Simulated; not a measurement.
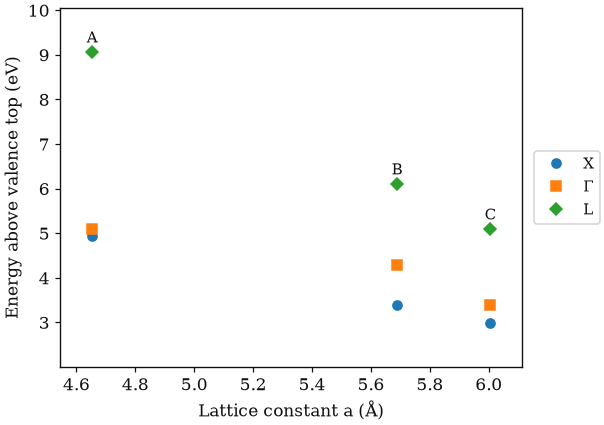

Lowest conduction level at each named k point, counted from the valence-band top at Γ, for three antifluorite-type crystals against the lattice constant, each in its database cell. All by the program with PBE, without spin-orbit coupling, no moments; potentials: built-in PAW.

Q: Which letter is which compound? They are Li₂O, Li₂S and Li₂Se.

A: A is Li₂O; B is Li₂S; C is Li₂Se.

Q: How does the value at Γ change from O to Se?

A: Li₂O 5.11, Li₂S 4.29 and Li₂Se 3.38 eV: it falls at each step to the heavier element.

Q: With the valence top at Γ, which of these have their lowest conduction level there too?

A: Not one of them; Li₂O has it at X, Li₂S has it at X and Li₂Se has it at X.

| compound | a (Å) | k mesh | X (eV) | Γ (eV) | L (eV) |
| --- | --- | --- | --- | --- | --- |
| Li₂O | 4.654 | 10×10×10 | 4.95 | 5.11 | 9.07 |
| Li₂S | 5.689 | 8×8×8 | 3.39 | 4.29 | 6.11 |
| Li₂Se | 6.005 | 8×8×8 | 2.98 | 3.38 | 5.10 |

LDA, GGA and most meta-GGA functionals understate gaps. Li₂O: the cell comes from a database of computed structures, and whether it is the stable form of this composition wasn't checked. Li₂Se: spin-orbit coupling is left out, which matters for Se. The cells are as the databases list them, so they lie at different pressures for this functional.

Run times: 3 timed runs behind this (PBE single point; inputs of 3 atoms) took 0.83 to 1.9 s of wall time each, on 1 to 2 threads of Arm Neoverse V1 or Intel Xeon at 2.3 GHz. Launch command of the longest: `dft run input.yaml --threads 1 --pin off --max-ram 3584MiB --backend cpu --events-out ev --progress --plain --runs-dir out`. The hosts were shared with other jobs. The program was a development build.
